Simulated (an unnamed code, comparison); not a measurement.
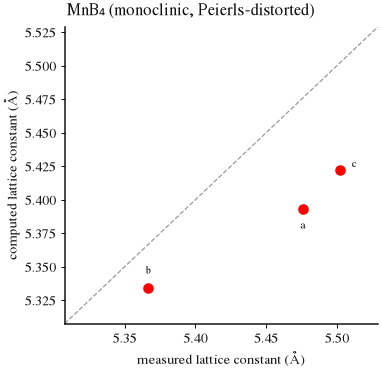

The figure shows the comparison of calculated and measured values of the lattice constant for MnB₄ (monoclinic, Peierls-distorted), space group P2_1/c (No. 14). The dashed line marks perfect agreement.

Computed with the unnamed code: density functional and related methods for the ideal system with static nuclei, beside a published experiment.

- measurement temperature: 300 K
- method: PBEsol
- wave cutoff: 420 eV
- k mesh: 8x8x8

The measurement: single-crystal X-ray diffraction; bulk crystal.

Question: How well does the calculation follow the measurement?

Answer: The mean deviation, computed less measured, is −0.065 Å and the mean absolute deviation 0.065 Å; every computed value is too low.

Caveats: about the measurement of a: crystals show twinning (pseudo-orthorhombic cell); same cell edge in the same P2₁/c setting, room temperature against static; about the measurement of b: crystals show twinning (pseudo-orthorhombic cell); same cell edge along the unique axis, room temperature against static; about the measurement of c: crystals show twinning (pseudo-orthorhombic cell); same cell edge in the same P2₁/c setting, room temperature against static.

Notes kept with the whole set of runs made for this paper; some concern runs or levels that aren't shown here:
- The crystal is metallic or has a gap under 0.25 eV in these runs, so it is treated with smearing and without the long-range dipole term; phonons and elastic constants depend on mesh and smearing, which were not converged separately.
- The levels differ in their occupations: smearing of 0.1 eV for LDA, PBEsol; smearing of 0.15 eV for PBEsol.
- Plain PBE (with or without D3, U or spin-orbit coupling) is not among the levels shown.
- r2SCAN is not among the levels shown.

Wall-clock times with 20 atoms in the input, where recorded: LDA single point, 7.5 s; PBEsol single point, 9.1 s; LDA cell relaxation (2 runs), 31 s to 3.8 min each; PBEsol cell relaxation (2 runs), 5.1 to 6.9 min each; PBEsol elastic-constant run, 72 min. They ran on 8 threads of AMD EPYC (Zen 3). Launch command: `dft run input.yaml --threads 8 --pin off --max-ram 22528MiB --backend cpu --events-out ev --progress --plain --runs-dir out`. This isn't a like-for-like benchmark. The hosts were shared with other jobs. The unnamed code was a development build.
